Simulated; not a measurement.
**Wannier-function calculation, with input and output: WN2**

- system: WN2 (3 atoms in the cell)
- method: maximally localised Wannier functions of r2SCAN bands, plane waves, PAW, no spin polarisation

The structure derives from an entry of the Crystallography Open Database. The geometry comes from this level: r2scan-rvv10. It belongs to a series of runs on one base structure; here: anion s p.

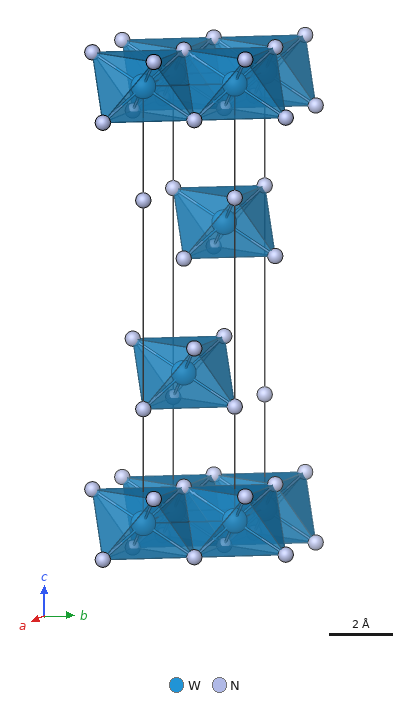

Fig. 1: The structure as given in the input (polyhedral view of the cell 3 times as large as that of the calculation, set on its symmetry axes, seen slightly off an axis; polyhedra are completed across the faces of the cell).

Input file:
```yaml
crystal:
  lattice:
    - [1.5021475338, 0.867265283, 4.7386986538]
    - [-1.5021475338, 0.867265283, 4.7386986538]
    - [0.0, -1.734530566, 4.7386986537]
  atoms:
    - { symbol: W, position: [0.0, 0.0, 0.0] }
    - { symbol: "N", position: [0.2610900825, 0.2610900825, 0.2610900825] }
    - { symbol: "N", position: [0.7389099175, 0.7389099175, 0.7389099175] }
kpoints:
  mp_grid: { grid: [8, 8, 8] }
  band_path:
    path:
      - [[0.0, 0.0, 0.0], [0.5, 0.5, 0.5], [0.8110030372713, 0.1889969627287, 0.5]]
      - [[0.5, -0.1889969627287, 0.1889969627287], [0.5, -1.683479163749e-16, -2.686820136547e-16], [0.0, 0.0, 0.0], [0.3444984813643, -0.3444984813643, -5.943620984148e-18]]
      - [[0.6555015186357, -7.056476598702e-17, 0.3444984813643], [0.5, 3.901351142289e-17, 0.5], [0.0, 0.0, 0.0]]
    npoints: 10
hamiltonian:
  xc: r2scan
scf:
  occupations: { method: fermi_dirac, width: 0.02 }
  n_extra_bands: 6
output:
  forces: false
  stress: false
  eigenvalues: true
  wannier:
    kmesh: [6, 6, 6]
    projections: [{ species: "N", l: s, shell: 2 }, { species: "N", l: p, shell: 2 }]
    minimise: true
    write_hr: true
    conv_tol: 1.0e-08
    max_iter: 3000
  write_density: true
  write_potential: true
  elf: true
  volumetric_format: npy
```

File wannier.win:
```
! dft wannier90 interface
! projections by site (counted from 0) and shell: 1 2S, 2 2S, 1 2P, 2 2P
! states of the run's bands (counted from 1): 5-12
! their least projectability: 0.5577
num_bands = 8
num_wann  = 8
num_iter  = 2000
conv_tol = 1e-8
conv_window = 5
guiding_centres = true
write_hr = true

begin unit_cell_cart
Ang
        1.502147533798301        0.867265282909915       4.7386986537833335
       -1.502147533798301        0.867265282909915       4.7386986537833335
                      0.0      -1.7345305660930281       4.7386986537333335
end unit_cell_cart

begin atoms_frac
W                        0.0                      0.0                      0.0
N               0.2610900825             0.2610900825             0.2610900825
N               0.7389099175             0.7389099175             0.7389099175
end atoms_frac

mp_grid = 6 6 6
```

Run as:
```bash
dft run input.yaml --threads 4 --pin off --max-ram 3686MiB --backend cpu --events-out ev --progress --plain --runs-dir out
```

Output:
```
basis.fft_grid_basis auto: the FFT boxes are laid along the combinations [[1, -1, 0], [0, 1, 0], [0, -1, 1]] of the cell's own vectors, 3.004, 5.046 and 3.004 Å long. The dense box has 24×40×24 points. Along the cell's own vectors, as sized, it would have 40×40×40, 2.78 times as many. Of the 12 symmetry operations that the crystal satisfies within crystal.symmetry.tolerance (time reversal apart; of a slab, those that keep its plane) the dense box along the cell's own vectors carries 12, and the one as laid loses 8 of those. basis.fft_grid_basis: typed keeps the cell's own vectors: state it where this run's energies or levels are differenced outside the engine with another run's, or held beside a run that keeps those vectors. Those combinations have planes normal to reciprocal vector 3, as the cell's own vectors have. Each planar average written beside output.write_density, output.write_potential has a row for each plane of the box: 24. The volumetric files lie along those combinations, not along the cell's own vectors: a cube or XSF file states them, and fields.json those of NumPy files.
scf.n_extra_bands = 6 over 12 filled bands (N_el = 24.0): the run solves 18 bands
Engine: dft, aarch64-unknown-linux-gnu
Pseudopotentials: kind: paw
Pseudopotential: W, paw, valence charge 14, recommended cutoff 500 eV (meta_gga), W.paw
Pseudopotential: N, paw, valence charge 5, recommended cutoff 500 eV (meta_gga), N.paw
Functional definition: r2SCAN
  parameter k0 = 0.174
  parameter k1 = 0.065
  parameter a1 = 4.9479
  exchange = r2scan_x(k0 = k0, k1 = k1, a1 = a1)
  correlation = r2scan_c
Crystal: 3 atoms, lattice volume = 37.040 Å³
Basis set: ecut = 500 eV, 959 PW (Γ), FFT grids on a1−a2, a2, −a2+a3, exchange–correlation on 96×160×96 points (64 copies of the dense FFT grid, shifted against one another)
Bands: 18, of which v1, the nominal top of the filled ones, is band 12 counted from 1 (11 counted from 0)
Symmetry: 12 space group operations
Space group: R-3m (ITA 166), of the structure as read, at distance tolerance 3.3e-5 Å
k-points: 65 of 512
Non-local potential: W, projectors of the file, l = 0: 3, l = 1: 2, l = 2: 2, l = 3: 1
Non-local potential: N, projectors of the file, l = 0: 2, l = 1: 2, l = 2: 1
PAW form: soft (Blöchl's): semilocal exchange-correlation on the pseudo side does not see the compensation charge
PAW frozen core: W, regenerated for the run's functional (the file was generated under x = pbe(κ = 0.804, μ = 0.2195149727645171), c = pbe(β = 0.06672455060314922))
PAW frozen core: N, regenerated for the run's functional (the file was generated under x = pbe(κ = 0.804, μ = 0.2195149727645171), c = pbe(β = 0.06672455060314922))
PAW one-centre angular grid: W, 590 points (default); XC on 160 Gauss nodes
PAW one-centre angular grid: N, 302 points (default); XC on 160 Gauss nodes
Initial density: superposition of atomic densities (neutral atoms: chi_scale 0, normalization atom), corrected by the library's trained network
Initial wavefunctions: pseudopotential atomic-orbital guess
Functional: x = r2scan, c = r2scan; τ floored in thin density (d = 2e-4 eV/Å³)
SCF iter   1: F=—  HF=-11166.739394 eV  |F-HF|=—  |Δ(HF+E_count)|=         —  Δρ=1.59e-2  dr2=1.49e-1  dr2_τ=2.71e-1  ethr=1.77e-3  ⟨swp⟩=6.1  Hψ=6517  notcnv=0
preconditioner: auto → none  [insulator: Δε(μ)=0.430 eV  Ē_g=12.544 eV  σ=0.020 eV  W_gap=1.00  n_scr=8 (ndim 8)  ℏωp=24.4 eV  f_vac=0.064  D(μ)=0.00/eV (n_scr^D=0)  ε∞_Penn≈4.8]
SCF iter   2: F=—  HF=-11166.796774 eV  |F-HF|=—  |Δ(HF+E_count)|=   5.74e-2  Δρ=2.18e-2  dr2=2.26e-1  dr2_τ=3.46e-2  ethr=6.22e-4  ⟨swp⟩=2.5  Hψ=2516  notcnv=0  defer=60
preconditioner: auto → LDOS  [metal: Δε(μ)=0.005 eV  Ē_g=12.363 eV  σ=0.020 eV  W_gap=0.07  n_scr=8 (ndim 8)  ℏωp=24.4 eV  f_vac=0.059  D(μ)=1.24/eV (n_scr^D=8)  β→1.0]
SCF iter   3: F=—  HF=-11166.763298 eV  |F-HF|=—  |Δ(HF+E_count)|=   3.35e-2  Δρ=3.91e-3  dr2=3.10e-3  dr2_τ=9.09e-4  ethr=6.22e-4  ⟨swp⟩=2.1  Hψ=1747  notcnv=0  defer=60
SCF iter   4: F=—  HF=-11166.763713 eV  |F-HF|=—  |Δ(HF+E_count)|=   4.14e-4  Δρ=1.11e-3  dr2=3.79e-4  dr2_τ=6.46e-5  ethr=1.29e-5  ⟨swp⟩=2.0  Hψ=1928  notcnv=0  defer=60
SCF iter   5: F=—  HF=-11166.763669 eV  |F-HF|=—  |Δ(HF+E_count)|=   4.39e-5  Δρ=4.02e-4  dr2=7.21e-5  dr2_τ=4.16e-6  ethr=1.58e-6  ⟨swp⟩=2.1  Hψ=1526  notcnv=0  defer=60
SCF iter   6: F=—  HF=-11166.763663 eV  |F-HF|=—  |Δ(HF+E_count)|=   5.99e-6  Δρ=5.59e-5  dr2=1.12e-6  dr2_τ=8.52e-8  ethr=3.00e-7  ⟨swp⟩=2.4  Hψ=1642  notcnv=0  defer=60
SCF iter   7: F=—  HF=-11166.763663 eV  |F-HF|=—  |Δ(HF+E_count)|=   5.01e-7  Δρ=1.50e-5  dr2=1.24e-7  dr2_τ=8.75e-9  ethr=4.68e-9  ⟨swp⟩=2.3  Hψ=1798  notcnv=0  defer=60
SCF iter   8: F=-11166.763663 eV  HF=-11166.763663 eV  |F-HF|=4.01e-9  |Δ(HF+E_count)|=   1.99e-8  Δρ=3.16e-6  dr2=4.98e-9  dr2_τ=3.48e-10  ethr=4.17e-10  ⟨swp⟩=7.3  Hψ=3805  notcnv=0
SCF 1 converged in 8 iterations: F = -11166.763663 eV  dr2 = 4.98e-9
  greatest PAW one-centre occupation: 0.999 electrons in one spin orbital (limit 2), on the W atom at site 0 (counted from 0), in its partial waves of l = 0
```

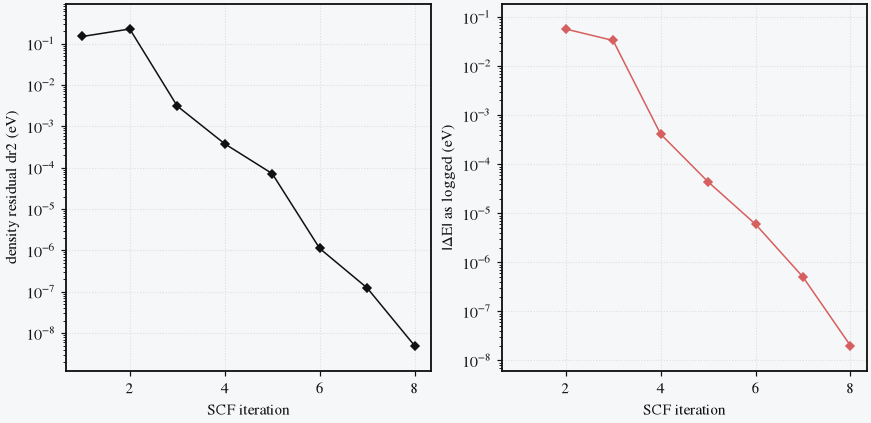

Fig. 2: Convergence of the self-consistent field: density residual dr2 and size of the energy change against the SCF iteration. The residual falls almost steadily, with no more than small rises.

```
NSCF: frozen V_eff on 73 k-points
NSCF: frozen V_eff on 35 k-points
WARN: eigensolver did not converge in 13 slots of this pass, the one above among them; of largest residual over every band (k=26): 1 band(s) unlocked (lowest unlocked band 17, counted from 0; max residual 4.61e-4 eV among the unlocked bands, 4.61e-4 eV over every band); of lowest unlocked band (k=6): band 17
the Wannier pass solved 35 of the 216 points of its mesh, and has the states at the others by symmetry: states obtained by the crystal's operations at points that were solved too leave a residual of 3.03e-13 eV (read by the count's bands and the next), within 8.33e-6 eV
SCF converged after 8 iterations
Free energy (F): -11166.763663 eV
Harris-Foulkes:  -11166.763663 eV  (|F-HF|=4.01e-9)
Internal energy: -11166.763608 eV  (E = F + TS)
E sigma→0 (E₀):  -11166.763636 eV
Entropy (-TS):   -0.000055 eV (-0.018 meV/atom)
Fermi energy:    11.346846 eV
--- Per-component energies (eV) ---
  E_band       = -237.262333
  E_kinetic    = 709.605072
  E_local      = -1756.746090  (includes V_loc(G=0)·N_el)
  E_nonlocal   = 89.133351
  E_hartree    = 647.322691
  E_xc         = -367.108058
  E_vxc        = -427.043704  (∫ρ·V_xc dr)
  E_paw        = -8849.048656  (= ΣΔE_a)
  E_vpaw       = -169.967735  (= ΣTr[D̂ρ^β])
  E_aug_tail   = -0.000023  (compensation charges beyond the density's cutoff)
  E_vtau       = 23.109801  (kinetic-family band-sum trace: ∫τ·v_τ [+ j·A + Jᵃ·Aᵃ] dr)
  E_ewald      = -1639.274818
  E_core_change = -0.647078  (= ΣΔE_core)
  E_smearing   = -0.000055  (= −TS)
  E_closure    = -0.000000  (closes the sum)
  Σ components = -11166.763663   (vs F -11166.763663, Δ=0.00e0)
--- Band table (eV; the first three rows and the last of 65) ---
  k-point 0: bands = ["-66.0775", "-29.5998", "-29.3836", "-29.3836", "-6.2789", "-2.4250", "4.5702", "4.8270", "4.8270", "10.8395", "10.8729", "10.8729", "11.4490", "11.4490", "14.9117", "19.4229", "19.6509", "19.6509"]
  k-point 1: bands = ["-66.0712", "-29.5816", "-29.4899", "-29.4065", "-5.9040", "-2.7642", "4.8147", "5.1070", "5.1205", "9.1699", "9.7690", "10.9894", "12.4403", "12.6894", "14.9463", "18.6974", "19.4731", "20.2279"]
  k-point 2: bands = ["-66.0560", "-29.7404", "-29.5363", "-29.4613", "-5.0276", "-3.3632", "5.0115", "5.7002", "6.2373", "7.2313", "9.0310", "10.8886", "12.8980", "13.7379", "14.9788", "18.0422", "19.2907", "21.9767"]
  k-point 64: bands = ["-66.0775", "-29.6011", "-29.3836", "-29.3836", "-6.1097", "-2.8237", "4.8524", "4.8524", "5.8120", "8.9933", "10.7817", "10.7817", "11.4707", "11.4707", "15.0033", "19.6885", "19.6885", "21.5246"]
Wannier search: line search 1 of at most 3000: gauge-dependent spread (as the search counts it) 2.7942812 Å², largest recent change 4.8e-1 Å² and fall left 1.3e-2 Å² against conv_tol 1.0e-8 Å², 0 stops escaped
```

File rho_z.tsv:
```
# z_ang	rho[e/angstrom^3]
# format = dft-planar-average/11
# lattice	1.502147534	0.867265283	4.738698654
# lattice	-1.502147534	0.867265283	4.738698654
# lattice	0.000000000	-1.734530566	4.738698654
# sites	3
# site	74	0.000000000	0.000000000	0.000000000
# site	7	0.000000000	-0.000000000	3.711681667
# site	7	0.000000000	-0.000000000	10.504414294
0.000000	9.062145e-1
0.210257	9.070163e-1
0.420514	9.024840e-1
0.630772	8.771144e-1
0.841029	8.201462e-1
1.051286	7.365363e-1
1.261543	6.444075e-1
1.471800	5.614239e-1
1.682058	4.941200e-1
1.892315	4.397908e-1
2.102572	3.959942e-1
2.312829	3.657722e-1
2.523086	3.547897e-1
2.733344	3.657722e-1
2.943601	3.959942e-1
3.153858	4.397908e-1
3.364115	4.941200e-1
3.574372	5.614239e-1
3.784630	6.444075e-1
3.994887	7.365363e-1
4.205144	8.201462e-1
4.415401	8.771144e-1
4.625659	9.024840e-1
4.835916	9.070163e-1
```

File wannier.spreads.toml:
```
omega_i_ang2 = 9.694747398548827
omega_d_ang2 = 0.04425577651630379
omega_od_ang2 = 1.7546382502617572
omega_total_ang2 = 11.493641425326889
least_projectability = 0.557710017979388
b_vectors_match_mmn = true
n_iter = 34
converged = true
rejected_fitted_steps = 1

[[wannier]]
r = [-0.000000018284522518486292, 0.45812449762591584, 10.376150317629481]
spread = 1.3467126006880221

[[wannier]]
r = [-0.0000000066983596288194675, -0.45812447139462037, 3.8399455932019473]
spread = 1.3467126465319463

[[wannier]]
r = [-0.3967474290864318, -0.2290622653608275, 10.376150283699706]
spread = 1.3467126561931053

[[wannier]]
r = [0.39674743284788033, -0.22906223355413444, 10.376150307937179]
spread = 1.3467126842220551

[[wannier]]
r = [0.3967473877542986, 0.22906227027303264, 3.8399455969073175]
spread = 1.3467126993011487

[[wannier]]
r = [-0.39674744307644827, 0.22906222993020417, 3.839945731446483]
spread = 1.3467127191006494

[[wannier]]
r = [0.00000005775911929615934, -0.000000025871158526495303, 4.247781818418462]
spread = 1.7066826401406487

[[wannier]]
r = [0.000000017702856310373886, -0.0000000018176377021234163, 9.968314194943485]
spread = 1.7066827791494603

[[curvature_check]]
after_line_search = 19
omega_tilde_before_ang2 = 2.0950373542925624
krylov_steps = 46
lowest_ritz_value_ang2 = -0.6193252639819212
residual_ang2 = 3.594044369538261e-18
settled = true
first_negative_step = 3
curvature_along_ang2 = -0.6083078582356204
angle_rad = 0.6053770910395261
omega_tilde_after_ang2 = 1.9084011172437398
outcome = "escaped"

[[curvature_check]]
after_line_search = 34
omega_tilde_before_ang2 = 1.798894026778061
krylov_steps = 48
lowest_ritz_value_ang2 = 0.17602333882858043
residual_ang2 = 1.5043582374261293e-9
settled = true
outcome = "no-negative-curvature"
```

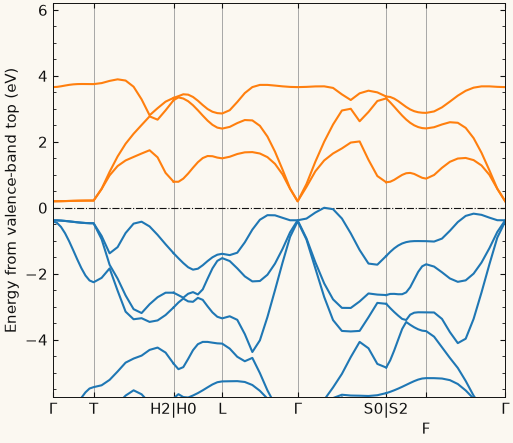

Fig. 3: Band structure along Γ–T–H2|H0–L–Γ–S0|S2–F–Γ, with energies from the valence-band top. There is a gap of 0.20 eV on this path, indirect, from between Γ and S0 to Γ.

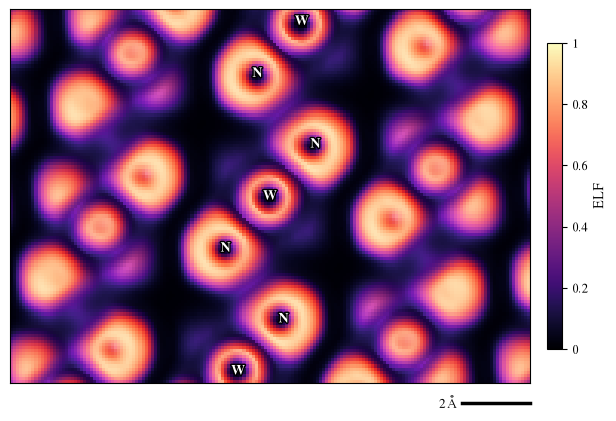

Fig. 4: ELF on the (111) plane of the conventional cell. The plane passes through W and N nuclei. W–N (2.02 Å): the ELF peaks at about 0.80 in the valence shell of N, 0.6 Å from its nucleus, and drops to about 0.30 between the two atoms. The strong features right at W lie inside the PAW spheres (semicore, d or f shells) and say nothing about bonding. The fields are those of the smooth PAW valence density.

Key numbers:

```tsv
quantity	value
outcome	converged
space group (tolerance 0.01 Å)	R-3m (166)
electrons treated	24
free energy	−11166.7637 eV
total spread of the Wannier functions	11.494 Å²
Fermi energy	11.347 eV
band gap	0.20 eV
hardware	4 threads of Arm Neoverse V1, 24 GiB of memory available, shared host
wall time	3.6 s (CPU time 13 s)
peak memory	0.42 GiB
```

Remarks:

Warnings of the run: the eigensolver left some states unconverged. Spin–orbit coupling is left out, which matters for W.
